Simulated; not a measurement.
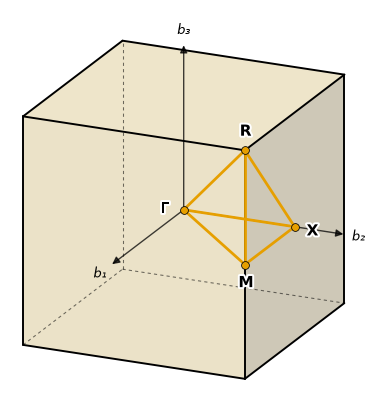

The figure shows the first Brillouin zone with its special points and a band path. Crystal: SrCd, the end point of a relaxation with DFT PBE, scalar-relativistic, plane waves, PAW. Geometry calculated from the standardised cell; symmetry tolerance 0.002 Å.

Labels and path follow the convention of Hinuma et al. (2017), as computed by seekpath; the arrows show the directions of the reciprocal primitive vectors b₁, b₂, b₃.

What lattice type do the shape and the labels point to?

Answer. A simple cubic lattice (cP; extended symbol cP2). The zone is a cube: 6 faces (6 with 4 edges), 12 edges, 8 vertices.

Write the standard path through the labelled points.

Answer. Γ–X–M–Γ–R–X | R–M

A run of the PBE cell relaxation behind this (2 atoms in its input) took 20 s on one thread of Arm Neoverse V1. The host was shared with other jobs. The program was a development build.
